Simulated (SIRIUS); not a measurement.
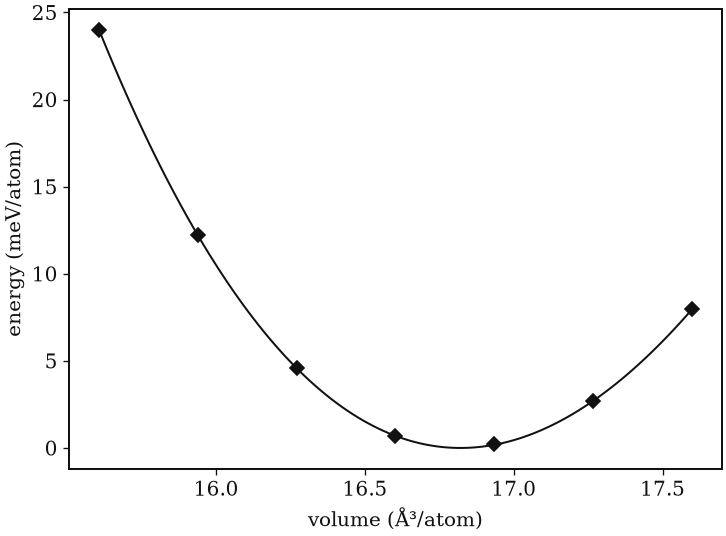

The picture above shows the energy against volume.

How it was computed, with SIRIUS 7.12.0: all-electron LAPW DFT, no spin polarisation; energies at scaled volumes of the given cell, shape and fractions fixed, counted from the fit's minimum, third-order Birch-Murnaghan fit. Level: RPBE.

Q: For which of these solids was it computed?
A. Mg, P6_3/mmc (No. 194)
B. Be, P6_3/mmc (No. 194)
C. Al, Fm-3m (No. 225)

A: C, Al: energy from 0.20 meV/atom to 24.00 meV/atom, V0 16.82 Å³/atom, B0 76.8 GPa. The others give: Mg, energy from 0.00 meV/atom to 17.67 meV/atom, V0 23.71 Å³/atom, B0 33.6 GPa; Be, energy from 0.01 meV/atom to 12.54 meV/atom, V0 8.121 Å³/atom, B0 118 GPa.

For Be, limits of the calculation: the atomic fractions, and in a volume scan the shape, are frozen while scaling, which makes layered, chain and framework solids too stiff.

For Mg, limits of the calculation: the atomic fractions, and in a volume scan the shape, are frozen while scaling, which makes layered, chain and framework solids too stiff.

Time and hardware: 3 timed runs behind this (RPBE equation of state) needed 75 s to 3.5 min of wall time each, on one thread of Arm Neoverse V1 or Arm Neoverse V2. The hosts were shared, so the times are rough.
